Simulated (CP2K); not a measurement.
## A series of single points on AlRh

System: AlRh (Pm-3m, 2 atoms in the cell).
Method: Kohn-Sham DFT of a periodic cell, PBE, GTH-PBE with UZH-TZVP basis, no spin polarisation (CP2K 2026.2).

The 6 runs differ only in the geometry, by an even scaling of the cell at fixed fractional positions. The structure derives from a Materials Project entry.

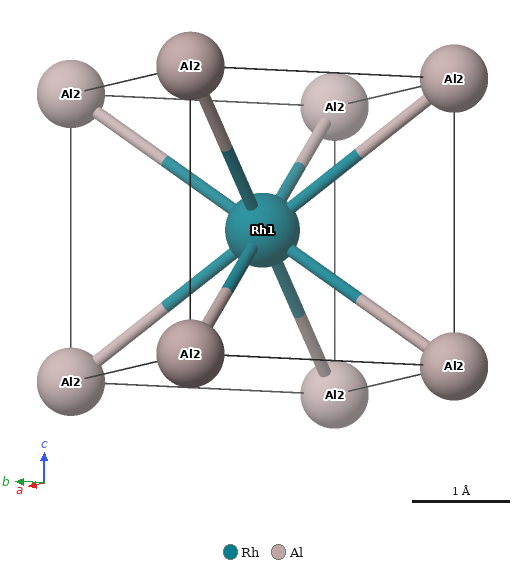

Figure 1. The structure of run 4 (ball-and-stick view of the cell of the calculation, seen at an oblique angle; atoms are numbered from 1 in the order of the input).

**Input of run 4**
```
&GLOBAL
  PROJECT alrh_eos
  RUN_TYPE ENERGY_FORCE
  PRINT_LEVEL LOW
&END GLOBAL
&FORCE_EVAL
  METHOD QS
  STRESS_TENSOR ANALYTICAL
  &DFT
    BASIS_SET_FILE_NAME BASIS_MOLOPT_UZH
    POTENTIAL_FILE_NAME POTENTIAL_UZH
    WFN_RESTART_FILE_NAME previous-RESTART.kp
    &MGRID
      CUTOFF 450
      REL_CUTOFF 60
      NGRIDS 5
    &END MGRID
    &QS
      METHOD GPW
      EPS_DEFAULT 1.0E-10
    &END QS
    &KPOINTS
      SCHEME MONKHORST-PACK 9 9 9
      GAMMA_CENTERED T
      SYMMETRY T
      SYMMETRY_BACKEND SPGLIB
    &END KPOINTS
    &SCF
      SCF_GUESS RESTART
      EPS_SCF 1.0E-6
      MAX_SCF 100
      ADDED_MOS 13
      CHOLESKY OFF
      EPS_EIGVAL 1.0E-7
      &DIAGONALIZATION ON
        ALGORITHM STANDARD
      &END DIAGONALIZATION
      &MIXING ON
        METHOD BROYDEN_MIXING
        ALPHA 0.4
        BETA 1.5
        NBUFFER 8
      &END MIXING
      &SMEAR ON
        METHOD FERMI_DIRAC
        ELECTRONIC_TEMPERATURE [K] 580.226
      &END SMEAR
    &END SCF
    &XC
      &XC_FUNCTIONAL PBE
      &END XC_FUNCTIONAL
    &END XC
    &PRINT
      &KPOINTS ON
      &END KPOINTS
      &MULLIKEN ON
      &END MULLIKEN
      &MO ON
        ENERGIES T
        OCCUPATION_NUMBERS T
        &EACH
          QS_SCF 0
        &END EACH
        ADD_LAST NUMERIC
      &END MO
    &END PRINT
  &END DFT
  &SUBSYS
    &CELL
      ABC 2.9970404120 2.9970404120 2.9970404120
      ALPHA_BETA_GAMMA 90.0000000000 90.0000000000 90.0000000000
      PERIODIC XYZ
    &END CELL
    &COORD
      Rh  1.4985202060 1.4985202060 1.4985202060
      Al  0.0000000000 0.0000000000 0.0000000000
    &END COORD
    &KIND Rh
      BASIS_SET TZVP-MOLOPT-PBE-GTH-q17
      POTENTIAL GTH-PBE-q17
    &END KIND
    &KIND Al
      BASIS_SET TZVP-MOLOPT-PBE-GTH-q3
      POTENTIAL GTH-PBE-q3
    &END KIND
    &PRINT
      &ATOMIC_COORDINATES ON
      &END ATOMIC_COORDINATES
      &CELL ON
      &END CELL
    &END PRINT
  &END SUBSYS
  &PRINT
    &FORCES ON
    &END FORCES
    &STRESS_TENSOR ON
    &END STRESS_TENSOR
  &END PRINT
&END FORCE_EVAL
```

Command:
```bash
OMP_NUM_THREADS=1 cp2k.psmp -i alrh_eos.inp -o alrh_eos.out
```

Run 5 differs from it as follows:
```diff
-      ABC 2.9970404120 2.9970404120 2.9970404120
+      ABC 3.0165022587 3.0165022587 3.0165022587
-      Rh  1.4985202060 1.4985202060 1.4985202060
+      Rh  1.5082511294 1.5082511294 1.5082511294
```

**Results, with one run withheld**

| run | volume per atom (Å³) | free energy per atom, from the lowest run given (meV) | pressure (GPa) |
| --- | --- | --- | --- |
| 1 | 12.404 | 70.40 | 21.26 |
| 2 | 12.668 | 40.22 | 15.50 |
| 3 | 12.932 | 19.02 | 10.33 |
| 4 | 13.460 | 0.00 | 1.53 |
| 5 | 13.724 | ? | ? |
| 6 | 13.988 | 7.07 | −5.57 |

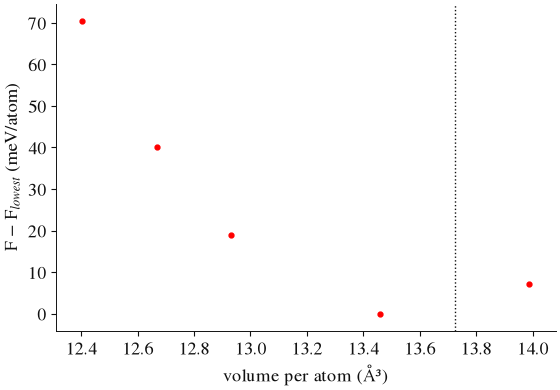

Figure 2. Free energy per atom of the runs given; the dotted line marks run 5.

What should run 5 give?

A cubic polynomial in V^(−2/3) (the Birch–Murnaghan form), fitted to the 5 runs given, misses them by under 0.01 meV per atom. With x = V^(−2/3) − 0.18022 Å⁻², it reads F = 11.177 + 5318.6 x + 6.0943e+05 x² + 8.3441e+05 x³ (meV per atom). At run 5 it gives 0.61 meV per atom, and the run itself gives 0.62. The slope of the fit gives a pressure −dF/dV of −2.21 GPa there, and the run prints −2.21 GPa. The fit has its minimum at 13.565 Å³ per atom, where V d²F/dV² gives 194 GPa: the bulk modulus at this level, since symmetry fixes the shape and the positions.

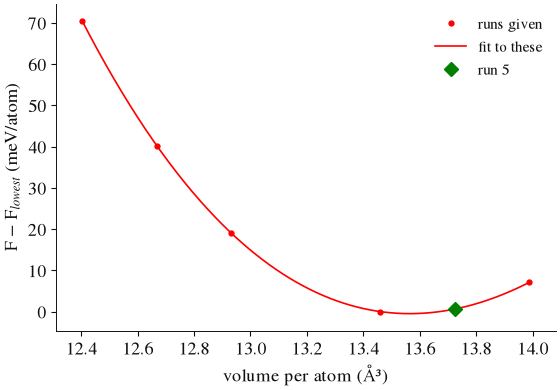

Figure 3. The fit and the withheld run.

**Some lines of the output (run 5)**
```
[...]
 CELL| Volume [angstrom^3]:                                            27.448016
 CELL_REF| Volume [angstrom^3]:                                        27.448016
                        Smear method:                                FERMI_DIRAC
  Step     Update method      Time    Convergence         Total energy    Change
  Fermi energy:                                                 0.49163135904057
  Total energy:                                              -111.69461736716568
  Total energy (extrapolated to T->0):                       -111.69457009618147
 MO| E(Fermi):            0.491631 a.u.         13.377970 eV
 MO| Band gap:            0.084844 a.u.          2.308720 eV
 MO| Band gap:            0.093556 a.u.          2.545801 eV
 MO| Band gap:            0.093357 a.u.          2.540381 eV
 MO| Band gap:            0.084876 a.u.          2.309603 eV
```

Time and hardware: 6 timed runs behind this (PBE single point; inputs of 2 atoms) took 64 to 80 s of wall time each (median 70 s), on one thread of Arm Neoverse V2. The hosts were shared with other jobs.
